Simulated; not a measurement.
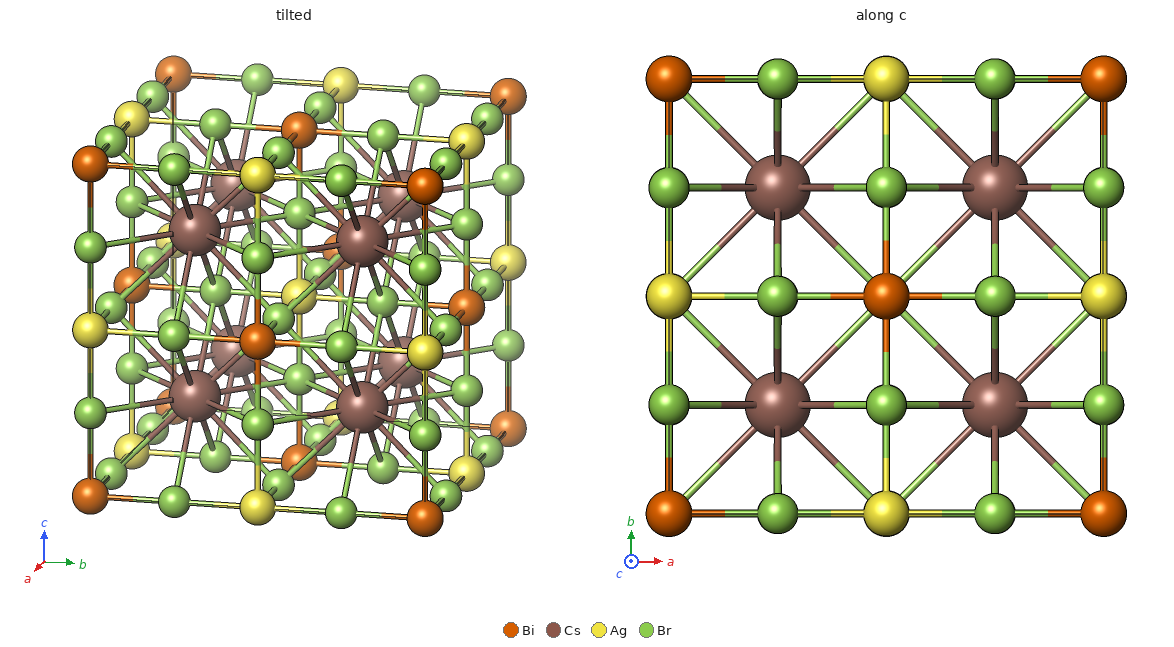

Cs2AgBiBr6, double perovskite (elpasolite, K₂NaAlF₆ type), space group Fm-3m (No. 225), a = 11.232 Å, b = 11.232 Å, c = 11.232 Å, α = 90.00°, β = 90.00°, γ = 90.00°. This ball-and-stick model is shown slightly off an axis and along the c axis. The wireframe shows the conventional unit cell. This one geometry was run with six functionals. The cell is a measured structure from the Crystallography Open Database.

Alike in all runs: unnamed code; potentials built-in PAW; cutoff 420 eV; k mesh 4 × 4 × 4 on the run's cell of 10 atoms; occupations fermi-dirac, width 0.05 eV; no spin polarisation; no spin-orbit coupling.

| level | pressure (GPa) | gap (eV) |
| --- | --- | --- |
| LDA | -1.5 | 1.10 |
| PBEsol | 0.0 | 1.17 |
| RPBE | ? | ? |
| BLYP | 3.7 | 1.29 |
| PBE | 1.9 | 1.26 |
| revPBE | 3.1 | 1.32 |

Q: What does RPBE give?

A: Pressure 3.5 GPa; gap 1.34 eV. That is between revPBE and BLYP in pressure.

Q: Order the levels by the equilibrium volume that these pressures point to, smallest first.

A: LDA (-1.5 GPa), PBEsol (0.0 GPa), PBE (1.9 GPa), revPBE (3.1 GPa), RPBE (3.5 GPa), BLYP (3.7 GPa). A higher pressure at one volume points to a larger equilibrium volume, as long as the bulk moduli are alike; rows a few tenths of a GPa apart can't be told apart.

Gaps are the least found on the k-mesh, which can miss the band edges.

Caveat: spin-orbit coupling is left out, which shifts the gaps of compounds of heavy elements; semilocal functionals give gaps below the measured ones.

Cost: 6 timed runs behind this (inputs of 10 atoms) needed 10 to 11 s of wall time each (median 11 s), on 4 threads of Arm Neoverse V2. Launch command: `dft run input.yaml --threads 4 --pin off --max-ram 11264MiB --backend cpu --events-out ev --progress --plain --runs-dir out`. The hosts were shared, and the program was a development build.
